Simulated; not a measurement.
## Run report: Ge₇Si₈, geometry relaxation (part 4 of 4)

Continued. System: Ge₇Si₈ (defect cell, 15 atoms in the cell). Method: DFT PBE, scalar-relativistic, plane waves, PAW, no spin polarisation; cutoff 420 eV, 4×4×4 k-mesh, Gaussian smearing of 0.05 eV. The structure derives from a Materials Project entry. It belongs to a series of runs on one base structure; here: Ge vacancy after atom 9 has jumped, atoms relaxed.

Geometry of the input (Å; fractional positions):
```
3.9430  0.0000  -6.5100
3.9430  0.0000  6.5100
-3.9430  -6.8294  0.0000
Si 0.7293  0.6040  0.3333
Si 0.2293  0.1040  0.3333
Si 0.7293  0.6040  0.8333
Si 0.2293  0.1040  0.8333
Si 0.6460  0.0207  0.1667
Si 0.1460  0.5207  0.1667
Si 0.6460  0.0207  0.6667
Si 0.1460  0.5207  0.6667
Ge 0.9165  1.4168  0.3333
Ge 0.9165  0.4168  0.8333
Ge 0.4165  0.9168  0.8333
Ge 0.8332  0.8335  0.1667
Ge 0.3332  0.3335  0.1667
Ge 0.8332  0.8335  0.6667
Ge 0.3332  0.3335  0.6667
```

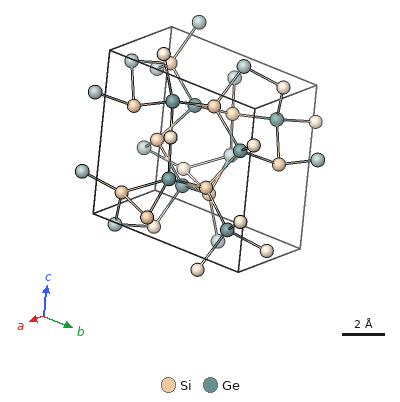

Figure 1. The geometry at step 15 of the log (ball-and-stick view of the cell of the calculation, seen slightly off an axis; neighbours outside the cell are drawn fainter).

## Results in brief

```json
{"quantity": "outcome", "value": "converged"}
{"quantity": "electrons treated", "value": "130"}
{"quantity": "free energy", "value": "−35148.0980 eV"}
{"quantity": "Fermi energy", "value": "6.206 eV"}
{"quantity": "gap on the k-point mesh", "value": "0.20 eV"}
{"quantity": "pressure", "value": "−1.83 GPa"}
{"quantity": "final volume", "value": "350.60 Å³"}
{"quantity": "largest force (length of the vector) at the end", "value": "0.004 eV/Å"}
{"quantity": "hardware", "value": "4 threads of Arm Neoverse V2, 24 GiB of memory available, shared host"}
{"quantity": "wall time", "value": "4 min (CPU time 16 min)"}
{"quantity": "peak memory", "value": "1.2 GiB"}
```

## Notes

Warnings of the run: the SCF threshold is looser than advised for the printed stress.
